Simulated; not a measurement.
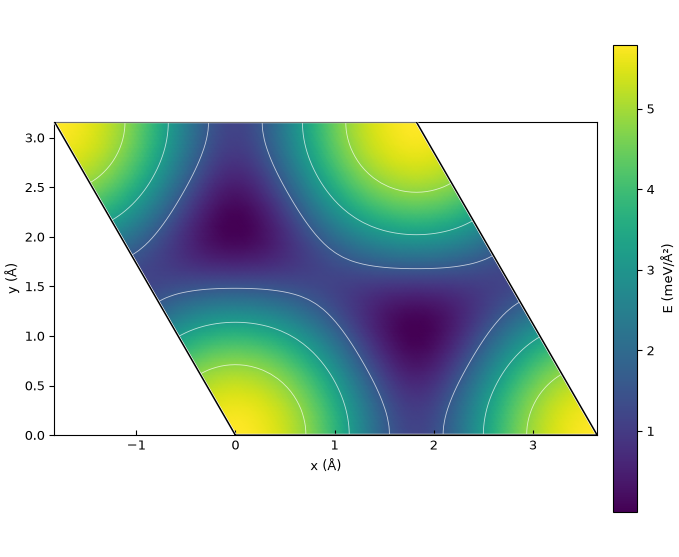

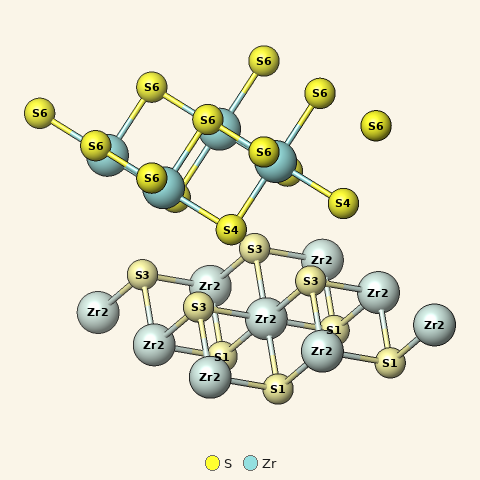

Energy landscape of a bilayer of two ZrS₂ sheets (1T type), the upper one turned by 180 degrees about the normal (6 atoms in the cell). The upper layer of a bilayer is slid over the lower one; relaxed at each slide: the heights of all atoms; the origin of the map has S4 above S3. Places are given modulo a cell vector. The map is drawn in real space over the plane of the slide. Grid: 6 × 6 points; 7 points were computed and 29 follow by symmetry. Energies: meV/Å², counted from the lowest grid point. All numbers below come from DFT PBE+D3(BJ), scalar-relativistic, plane waves, PAW. Settings: cutoff 420 eV, k-mesh 9×9×1, gaussian smearing 0.05 eV, no spin polarisation.

Drawn: a smooth colour map with a few white contour lines, the outline of one cell of the plane. Between grid points the surface is interpolated. The second picture is the structure at the lowest point; the lower layer is drawn fainter.

Question: Summarise what can be read from the map.

Answer: The lowest grid point is at (2/6, 4/6) of the cell vectors; the map holds 2 wells of about this depth. No other kind of well shows on this grid. The highest grid point, (0/6, 0/6) of the cell vectors, lies 5.79 meV/Å² above the lowest. On the interpolated surface the easiest way out of the lowest well to a well of about the same depth near (4/6, 2/6) of the cell vectors passes a barrier of about 1.2 meV/Å². Facing atoms of the upper layer at the lowest point: S above S of a deeper plane, the Zr behind them above S; at the highest: S above S, the Zr behind them above Zr. The relaxed distance between the facing planes is 2.90 Å at the lowest and 3.36 Å at the highest point.

Grid values (meV/Å²):

| second ↓, first → | 0/6 | 1/6 | 2/6 | 3/6 | 4/6 | 5/6 |
| --- | --- | --- | --- | --- | --- | --- |
| 5/6 | 5.07 | 3.57 | 1.17 | 1.17 | 3.57 | 5.07 |
| 4/6 | 2.91 | 1.17 | 0.00 | 1.17 | 2.91 | 3.57 |
| 3/6 | 1.17 | 1.17 | 1.17 | 1.17 | 1.17 | 1.17 |
| 2/6 | 2.91 | 3.57 | 2.91 | 1.17 | 0.00 | 1.17 |
| 1/6 | 5.07 | 5.07 | 3.57 | 1.17 | 1.17 | 3.57 |
| 0/6 | 5.79 | 5.07 | 2.91 | 1.17 | 2.91 | 5.07 |

The input of one point:

```yaml
crystal:
  lattice:
    - [3.6488385572, 0.0, 0.0]
    - [-1.8244192786, 3.1599868848, 0.0]
    - [0.0, 0.0, 23.3343004398]
  atoms:
    - { symbol: S, position: [0.6666666667, 0.3333333333, 0.1928491498] }
    - { symbol: Zr, position: [0.0, 0.0, 0.2553598009] }
    - { symbol: S, position: [0.3333333333, 0.6666666667, 0.3176586366] }
    - { symbol: S, position: [0.6666666667, 1.3333333333, 0.4509116692] }
    - { symbol: Zr, position: [1.3333333333, 1.6666666667, 0.5132120752] }
    - { symbol: S, position: [1.0, 1.0, 0.575721995] }
basis:
  ecutwfc: 420
kpoints:
  mp_grid: { grid: [9, 9, 1] }
hamiltonian:
  xc: pbe
  pseudopotentials: { kind: paw, paw: { folder: soft_1 } }
  dispersion: d3bj
scf:
  occupations: { method: gaussian, width: 0.05 }
output:
  forces: true
  eigenvalues: true
relax:
  adjacent_minimum: "off"
  f_tol: 0.003
  max_steps: 20
  constraints: [{ site: 0 }, { sites: [1, 2, 3, 4, 5], fix: xy }]
efield:
  axis: 3
  dipole_correction: true
  ramp_width: 0.04
```

Each point was launched as `dft run input.yaml --threads 1 --pin off --max-ram 3072MiB --backend cpu --events-out ev --progress --plain --runs-dir out`. Time for the 7 points that were run: 13 min on 1 thread of Arm Neoverse V1, with other jobs on the host.
